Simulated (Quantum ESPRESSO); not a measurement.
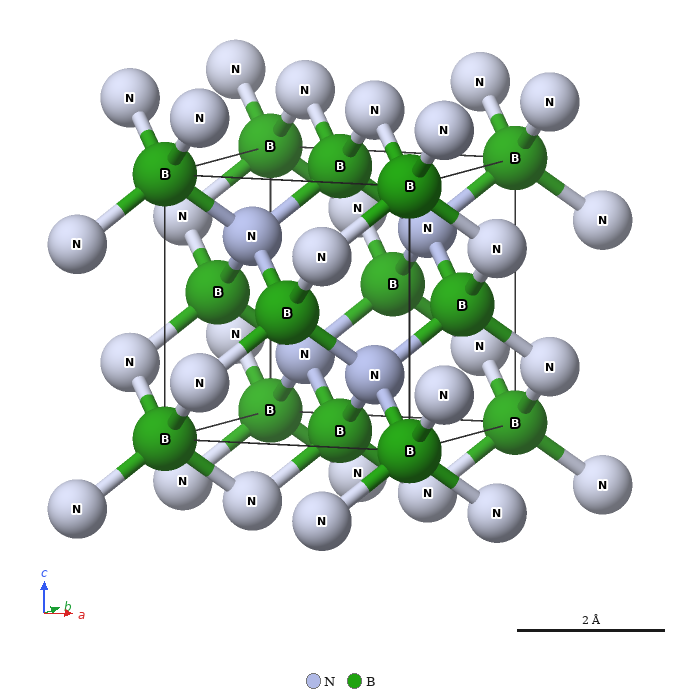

*The input geometry (ball-and-stick view of the cell 4 times as large as that of the calculation, set on its symmetry axes, seen slightly off an axis; neighbours outside the cell are drawn fainter). An atom can appear more than once, as a periodic image.*

Near neighbours in the periodic cell (some may lie outside the picture): N has 4 B at 1.57 Å; B has 4 N at 1.57 Å.

Geometry relaxation, with input and output: BN (part 1 of 2)

System: BN (2 atoms in the cell).
Method: Kohn-Sham DFT of a periodic cell, PBEsol, SSSP 1.3 efficiency PBE, no spin polarisation (Quantum ESPRESSO 7.5).

The structure derives from a Materials Project entry.

### Input
```
&CONTROL
  calculation = 'relax'
  prefix = 'pwscf'
  outdir = './tmp'
  pseudo_dir = './pseudo'
  tprnfor = .true.
  tstress = .true.
  disk_io = 'low'
  nstep = 40
  forc_conv_thr = 0.0004
  etot_conv_thr = 1d-05
/
&SYSTEM
  ibrav = 0
  nat = 2
  ntyp = 2
  ecutwfc = 60
  ecutrho = 480
  nbnd = 9
  input_dft = 'pbesol'
  occupations = 'smearing'
  smearing = 'fd'
  degauss = 0.00367493
/
&ELECTRONS
  conv_thr = 4d-10
  electron_maxstep = 120
  mixing_beta = 0.5
/
&IONS
  ion_dynamics = 'bfgs'
/
ATOMIC_SPECIES
N     14.0070 N.pbe-n-radius_5.UPF
B     10.8100 b_pbe_v1.4.uspp.F.UPF
CELL_PARAMETERS angstrom
   0.0000000000    1.8130010000    1.8130010000
   1.8130010000    0.0000000000    1.8130010000
   1.8130010000    1.8130010000    0.0000000000
ATOMIC_POSITIONS crystal
N      0.2500000000    0.2500000000    0.2500000000
B      0.0000000000    0.0000000000    0.0000000000
K_POINTS automatic
13 13 13 0 0 0
```

Machine: 1 thread of Arm Neoverse V2, 24 GiB of memory available, shared host.

Launch command:
```bash
OMP_NUM_THREADS=1 pw.x -in pw.in > pw.out
```

### Log
```
This program is part of the open-source Quantum ESPRESSO suite
     for quantum simulation of materials; please cite
         "P. Giannozzi et al., J. Phys.:Condens. Matter 21 395502 (2009);
         "P. Giannozzi et al., J. Phys.:Condens. Matter 29 465901 (2017);
         "P. Giannozzi et al., J. Chem. Phys. 152 154105 (2020);
          URL
     in publications or presentations arising from this work. More details at

     IMPORTANT: XC functional enforced from input :
     Exchange-correlation= PBESOL
                           (   1   4  10   8   0   0   0)
     Any further DFT definition will be discarded
     Please, verify this is what you really want

     Message from routine setup:
     using ibrav=0 with symmetry is DISCOURAGED, use correct ibrav instead

     G-vector sticks info
     --------------------
     sticks:   dense  smooth     PW     G-vecs:    dense   smooth      PW
     Sum         769     379    121                14211     5029     941

     Using Slab Decomposition

     bravais-lattice index     =            0
     lattice parameter (alat)  =       4.8452  a.u.
     unit-cell volume          =      80.4305 (a.u.)^3
     number of atoms/cell      =            2
     number of atomic types    =            2
     number of electrons       =         8.00
     number of Kohn-Sham states=            9
     kinetic-energy cutoff     =      60.0000  Ry
     charge density cutoff     =     480.0000  Ry
     scf convergence threshold =      4.0E-10
     mixing beta               =       0.5000
     number of iterations used =            8  plain     mixing
     energy convergence thresh.=      1.0E-05
     force convergence thresh. =      4.0E-04
     Exchange-correlation= PBESOL
                           (   1   4  10   8   0   0   0)
     nstep                     =           40

     celldm(1)=   4.845202  celldm(2)=   0.000000  celldm(3)=   0.000000
     celldm(4)=   0.000000  celldm(5)=   0.000000  celldm(6)=   0.000000

     crystal axes: (cart. coord. in units of alat)
               a(1) = (   0.000000   0.707107   0.707107 )
               a(2) = (   0.707107   0.000000   0.707107 )
               a(3) = (   0.707107   0.707107   0.000000 )

     reciprocal axes: (cart. coord. in units 2 pi/alat)
               b(1) = ( -0.707107  0.707107  0.707107 )
               b(2) = (  0.707107 -0.707107  0.707107 )
               b(3) = (  0.707107  0.707107 -0.707107 )

     PseudoPot. # 1 for N  read from file:
     N.pbe-n-radius_5.UPF
     Pseudo is Ultrasoft + core correction, Zval =  5.0
     Generated using "atomic" code by A. Dal Corso  v.5.1
     Using radial grid of 1085 points,  4 beta functions with:
                l(1) =   0
                l(2) =   0
                l(3) =   1
                l(4) =   1
     Q(r) pseudized with 0 coefficients

     PseudoPot. # 2 for B  read from file:
     b_pbe_v1.4.uspp.F.UPF
     Pseudo is Ultrasoft + core correction, Zval =  3.0
     Generated by new atomic code, or converted to UPF format
     Using radial grid of  781 points,  4 beta functions with:
                l(1) =   0
                l(2) =   0
                l(3) =   1
                l(4) =   1
     Q(r) pseudized with  8 coefficients,  rinner =    1.100   1.100   1.100

     atomic species   valence    mass     pseudopotential
     N                 5.00    14.00700     N ( 1.00)
     B                 3.00    10.81000     B ( 1.00)

     24 Sym. Ops. (no inversion) found

   Cartesian axes

     site n.     atom                  positions (alat units)
         1        N      tau(   1) = (   0.3535534   0.3535534   0.3535534  )
         2        B      tau(   2) = (   0.0000000   0.0000000   0.0000000  )

     number of k points=    84  Fermi-Dirac smearing, width (Ry)=  0.0037
                       cart. coord. in units 2pi/alat
        k(    1) = (   0.0000000   0.0000000   0.0000000), wk =   0.0009103
        k(    2) = (   0.0543928   0.0543928  -0.0543928), wk =   0.0072827
        k(    3) = (   0.1087857   0.1087857  -0.1087857), wk =   0.0072827
        k(    4) = (   0.1631785   0.1631785  -0.1631785), wk =   0.0072827
        k(    5) = (   0.2175713   0.2175713  -0.2175713), wk =   0.0072827
        k(    6) = (   0.2719641   0.2719641  -0.2719641), wk =   0.0072827
        k(    7) = (   0.3263570   0.3263570  -0.3263570), wk =   0.0072827
        k(    8) = (   0.1087857  -0.0000000   0.0000000), wk =   0.0054620
        k(    9) = (   0.1631785   0.0543928  -0.0543928), wk =   0.0218480
        k(   10) = (   0.2175713   0.1087857  -0.1087857), wk =   0.0218480
        k(   11) = (   0.2719641   0.1631785  -0.1631785), wk =   0.0218480
        k(   12) = (   0.3263570   0.2175713  -0.2175713), wk =   0.0218480
        k(   13) = (   0.3807498   0.2719641  -0.2719641), wk =   0.0218480
        k(   14) = (  -0.2719641  -0.3807498   0.3807498), wk =   0.0218480
        k(   15) = (  -0.2175713  -0.3263570   0.3263570), wk =   0.0218480
        k(   16) = (  -0.1631785  -0.2719641   0.2719641), wk =   0.0218480
        k(   17) = (  -0.1087857  -0.2175713   0.2175713), wk =   0.0218480
        k(   18) = (  -0.0543928  -0.1631785   0.1631785), wk =   0.0218480
        k(   19) = (   0.0000000  -0.1087857   0.1087857), wk =   0.0109240
        k(   20) = (   0.2175713  -0.0000000   0.0000000), wk =   0.0054620
        k(   21) = (   0.2719641   0.0543928  -0.0543928), wk =   0.0218480
        k(   22) = (   0.3263570   0.1087857  -0.1087857), wk =   0.0218480
        k(   23) = (   0.3807498   0.1631785  -0.1631785), wk =   0.0218480
        k(   24) = (   0.4351426   0.2175713  -0.2175713), wk =   0.0218480
        k(   25) = (  -0.2175713  -0.4351426   0.4351426), wk =   0.0218480
        k(   26) = (  -0.1631785  -0.3807498   0.3807498), wk =   0.0218480
        k(   27) = (  -0.1087857  -0.3263570   0.3263570), wk =   0.0218480
        k(   28) = (  -0.0543928  -0.2719641   0.2719641), wk =   0.0218480
        k(   29) = (   0.0000000  -0.2175713   0.2175713), wk =   0.0109240
        k(   30) = (   0.3263570  -0.0000000   0.0000000), wk =   0.0054620
        k(   31) = (   0.3807498   0.0543928  -0.0543928), wk =   0.0218480
        k(   32) = (   0.4351426   0.1087857  -0.1087857), wk =   0.0218480
        k(   33) = (   0.4895355   0.1631785  -0.1631785), wk =   0.0218480
        k(   34) = (  -0.1631785  -0.4895355   0.4895355), wk =   0.0218480
        k(   35) = (  -0.1087857  -0.4351426   0.4351426), wk =   0.0218480
        k(   36) = (  -0.0543928  -0.3807498   0.3807498), wk =   0.0218480
        k(   37) = (   0.0000000  -0.3263570   0.3263570), wk =   0.0109240
        k(   38) = (   0.4351426  -0.0000000   0.0000000), wk =   0.0054620
        k(   39) = (   0.4895355   0.0543928  -0.0543928), wk =   0.0218480
        k(   40) = (   0.5439283   0.1087857  -0.1087857), wk =   0.0218480
        k(   41) = (  -0.1087857  -0.5439283   0.5439283), wk =   0.0218480
        k(   42) = (  -0.0543928  -0.4895355   0.4895355), wk =   0.0218480
        k(   43) = (   0.0000000  -0.4351426   0.4351426), wk =   0.0109240
        k(   44) = (   0.5439283  -0.0000000   0.0000000), wk =   0.0054620
        k(   45) = (   0.5983211   0.0543928  -0.0543928), wk =   0.0218480
        k(   46) = (  -0.0543928  -0.5983211   0.5983211), wk =   0.0218480
        k(   47) = (   0.0000000  -0.5439283   0.5439283), wk =   0.0109240
        k(   48) = (   0.6527140  -0.0000000   0.0000000), wk =   0.0054620
        k(   49) = (   0.0000000  -0.6527140   0.6527140), wk =   0.0109240
        k(   50) = (   0.2175713   0.1087857   0.0000000), wk =   0.0218480
        k(   51) = (   0.2719641   0.1631785  -0.0543928), wk =   0.0436959
        k(   52) = (   0.3263570   0.2175713  -0.1087857), wk =   0.0436959
        k(   53) = (   0.3807498   0.2719641  -0.1631785), wk =   0.0436959
        k(   54) = (  -0.2719641  -0.3807498   0.4895355), wk =   0.0436959
        k(   55) = (   0.3263570   0.1087857   0.0000000), wk =   0.0218480
        k(   56) = (   0.3807498   0.1631785  -0.0543928), wk =   0.0436959
        k(   57) = (   0.4351426   0.2175713  -0.1087857), wk =   0.0436959
        k(   58) = (  -0.2175713  -0.4351426   0.5439283), wk =   0.0436959
        k(   59) = (  -0.1631785  -0.3807498   0.4895355), wk =   0.0436959
        k(   60) = (  -0.1087857  -0.3263570   0.4351426), wk =   0.0436959
        k(   61) = (  -0.0543928  -0.2719641   0.3807498), wk =   0.0436959
        k(   62) = (   0.0000000  -0.2175713   0.3263570), wk =   0.0218480
        k(   63) = (   0.4351426   0.1087857   0.0000000), wk =   0.0218480
        k(   64) = (   0.4895355   0.1631785  -0.0543928), wk =   0.0436959
        k(   65) = (  -0.1631785  -0.4895355   0.5983211), wk =   0.0436959
        k(   66) = (  -0.1087857  -0.4351426   0.5439283), wk =   0.0436959
        k(   67) = (  -0.0543928  -0.3807498   0.4895355), wk =   0.0436959
        k(   68) = (   0.0000000  -0.3263570   0.4351426), wk =   0.0218480
        k(   69) = (   0.5439283   0.1087857   0.0000000), wk =   0.0218480
        k(   70) = (  -0.1087857  -0.5439283   0.6527140), wk =   0.0436959
        k(   71) = (  -0.0543928  -0.4895355   0.5983211), wk =   0.0436959
        k(   72) = (   0.0000000  -0.4351426   0.5439283), wk =   0.0218480
        k(   73) = (  -0.0543928  -0.5983211   0.7071068), wk =   0.0218480
        k(   74) = (   0.0000000  -0.5439283   0.6527140), wk =   0.0218480
        k(   75) = (   0.4351426   0.2175713   0.0000000), wk =   0.0218480
        k(   76) = (  -0.2175713  -0.4351426   0.6527140), wk =   0.0436959
        k(   77) = (  -0.1631785  -0.3807498   0.5983211), wk =   0.0436959
        k(   78) = (  -0.1631785  -0.4895355   0.7071068), wk =   0.0218480
        k(   79) = (  -0.1087857  -0.4351426   0.6527140), wk =   0.0436959
        k(   80) = (  -0.0543928  -0.3807498   0.5983211), wk =   0.0436959
        k(   81) = (   0.0000000  -0.3263570   0.5439283), wk =   0.0218480
        k(   82) = (  -0.0543928  -0.4895355   0.7071068), wk =   0.0218480
        k(   83) = (   0.0000000  -0.4351426   0.6527140), wk =   0.0218480
        k(   84) = (  -0.0543928  -0.3807498   0.7071068), wk =   0.0218480

     Dense  grid:    14211 G-vectors     FFT dimensions: (  36,  36,  36)

     Smooth grid:     5029 G-vectors     FFT dimensions: (  24,  24,  24)

     Initial potential from superposition of free atoms

     starting charge       7.9997, renormalised to       8.0000
     Starting wfcs are    8 randomized atomic wfcs +    1 random wfcs

     Self-consistent Calculation

     iteration #  1     ecut=    60.00 Ry     beta= 0.50
     Davidson diagonalization with overlap
     ethr =  1.00E-02,  avg # of iterations =  5.3

     total energy              =     -26.64805575 Ry
     estimated scf accuracy    <       0.18482891 Ry

     iteration #  2     ecut=    60.00 Ry     beta= 0.50
     Davidson diagonalization with overlap
     ethr =  2.31E-03,  avg # of iterations =  1.1

     total energy              =     -26.67919379 Ry
     estimated scf accuracy    <       0.01953410 Ry

     iteration #  3     ecut=    60.00 Ry     beta= 0.50
     Davidson diagonalization with overlap
     ethr =  2.44E-04,  avg # of iterations =  1.6

     total energy              =     -26.68126154 Ry
     estimated scf accuracy    <       0.00274677 Ry

     iteration #  4     ecut=    60.00 Ry     beta= 0.50
     Davidson diagonalization with overlap
     ethr =  3.43E-05,  avg # of iterations =  1.9

     total energy              =     -26.68154680 Ry
     estimated scf accuracy    <       0.00004176 Ry

     iteration #  5     ecut=    60.00 Ry     beta= 0.50
     Davidson diagonalization with overlap
     ethr =  5.22E-07,  avg # of iterations =  3.6

     total energy              =     -26.68157099 Ry
     estimated scf accuracy    <       0.00000657 Ry

     iteration #  6     ecut=    60.00 Ry     beta= 0.50
     Davidson diagonalization with overlap
     ethr =  8.21E-08,  avg # of iterations =  1.4

     total energy              =     -26.68157255 Ry
     estimated scf accuracy    <       0.00000004 Ry

     iteration #  7     ecut=    60.00 Ry     beta= 0.50
     Davidson diagonalization with overlap
     ethr =  4.83E-10,  avg # of iterations =  3.8

     total energy              =     -26.68157259 Ry
     estimated scf accuracy    <       0.00000005 Ry

     iteration #  8     ecut=    60.00 Ry     beta= 0.50
     Davidson diagonalization with overlap
     ethr =  4.83E-10,  avg # of iterations =  1.0

     End of self-consistent calculation

          k = 0.0000 0.0000 0.0000 (   609 PWs)   bands (ev):

    -9.2086  10.9860  10.9860  10.9860  19.6892  19.6892  19.6892  21.0430
    35.2482

          k = 0.0544 0.0544-0.0544 (   621 PWs)   bands (ev):

    -9.0650  10.1932  10.8305  10.8305  19.8477  19.9243  19.9243  21.5541
    35.0850

          k = 0.1088 0.1088-0.1088 (   628 PWs)   bands (ev):

    -8.6386   8.3224  10.4418  10.4418  20.1009  20.4911  20.4911  22.7744
    34.6171

          k = 0.1632 0.1632-0.1632 (   628 PWs)   bands (ev):

    -7.9452   6.0651   9.9727   9.9727  20.3605  21.0813  21.0813  24.0515
    34.0891

          k = 0.2176 0.2176-0.2176 (   613 PWs)   bands (ev):

    -7.0241   3.8074   9.5463   9.5463  20.6036  21.4438  21.4438  25.0350
    33.7973

          k = 0.2720 0.2720-0.2720 (   619 PWs)   bands (ev):

    -5.9807   1.8126   9.2335   9.2335  20.7889  21.5543  21.5543  25.6538
    33.8182

          k = 0.3264 0.3264-0.3264 (   622 PWs)   bands (ev):

    -5.1321   0.4729   9.0701   9.0701  20.8871  21.5520  21.5520  25.9447
    33.9818

          k = 0.1088-0.0000 0.0000 (   617 PWs)   bands (ev):

    -9.0172  10.4706  10.5110  10.5110  19.3687  20.3220  20.3220  21.6143
    33.8122

          k = 0.1632 0.0544-0.0544 (   620 PWs)   bands (ev):

    -8.6852   8.9532  10.0150  10.4186  19.3863  20.8192  21.0203  22.4854
    32.2238

          k = 0.2176 0.1088-0.1088 (   624 PWs)   bands (ev):

    -8.0806   6.8413   9.5058  10.0610  19.7845  21.1859  21.7134  23.6115
    31.5079

          k = 0.2720 0.1632-0.1632 (   622 PWs)   bands (ev):
```

The PBEsol relaxation behind this (2 atoms in its input) took 4.9 s (wall time) on one thread of Arm Neoverse V2. The machine was shared with other jobs.
